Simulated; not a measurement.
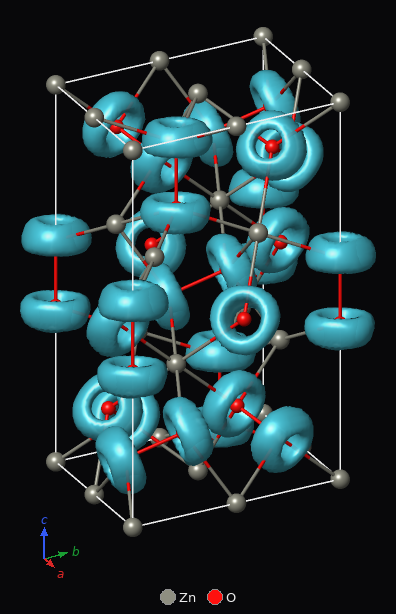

*ZnO2. Isosurface of the ELF at 0.8 (cyan), seen slightly off an axis. Core shells and regions of very low density are left out. Sticks mark near contacts.*

Space group R-3; a cell that goes back to a database of computed crystals (as listed there, or changed since), not necessarily the ambient phase; not relaxed (largest force 1.2 eV/Å); computed pressure about 13 GPa in this cell.

The calculation used DFT PBEsol, scalar-relativistic, plane waves, PAW.

In a PAW calculation such maps are meaningful between the atoms, not at the nuclei.

Identify the bonds, lone pairs and shells in this picture.

Answer. The ELF exceeds this value in 24 regions wrapped around O (the valence shell of each), counted in one cell of 36 atoms. Regions shared between cells count once. Along the contacts the grid gives the following. O–O (1.42 Å): the ELF peaks at about 0.75 between the atoms. Zn–O (2.02 Å): the ELF peaks at about 0.90 in the valence shell of O, 0.6 Å from its nucleus, and is about 0.20 at the midpoint: no localised pair shows between them.

Does the calculation make it a metal, or give it a gap?

Answer. It is gapped, with a Kohn–Sham gap of 1.4 eV at the computed k-points, an upper bound to the gap of this method.

Cost: the PBEsol single point behind this (12 atoms in its input) took 8.6 s of wall time on 4 threads of Intel Xeon Platinum 8259CL (Skylake/Cascade Lake), with a peak memory of 0.74 GiB. Launch command: `dft run input.yaml --threads 4 --pin off --max-ram 8192MiB --backend cpu --events-out ev --progress --plain --runs-dir out`. The host was shared with other jobs. The program was a development build.
